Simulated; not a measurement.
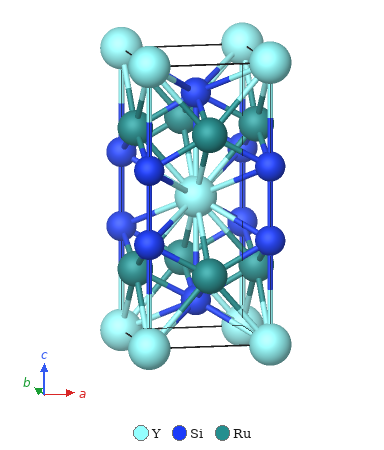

Ball-and-stick representation of a periodic structure, projected slightly off an axis. Atoms at the boundary of the conventional unit cell (the box) are drawn once for each face, edge or corner they touch. Cell: a = 4.175 Å, b = 4.175 Å, c = 9.597 Å, α = 90.00°, β = 90.00°, γ = 90.00°.

What is this?

The material is YSi2Ru2. It takes space group I4/mmm (No. 139) on a body-centred tetragonal lattice. Type of structure: ThCr₂Si₂ type. There are 10 atoms in the cell: 2 Y, 4 Si, 4 Ru.

Its origin is a structure as deposited in the Crystallography Open Database. The geometry comes from a coarse first relaxation with the program, DFT PBE, scalar-relativistic, plane waves, PAW.

Cost: the PBE cell relaxation behind this (5 atoms in its input) needed 7.6 s (wall time) on 2 threads of Intel Xeon 6975P-C (Granite Rapids), with a peak memory of 0.5 GiB. The host was shared with other jobs. The program was a development build.
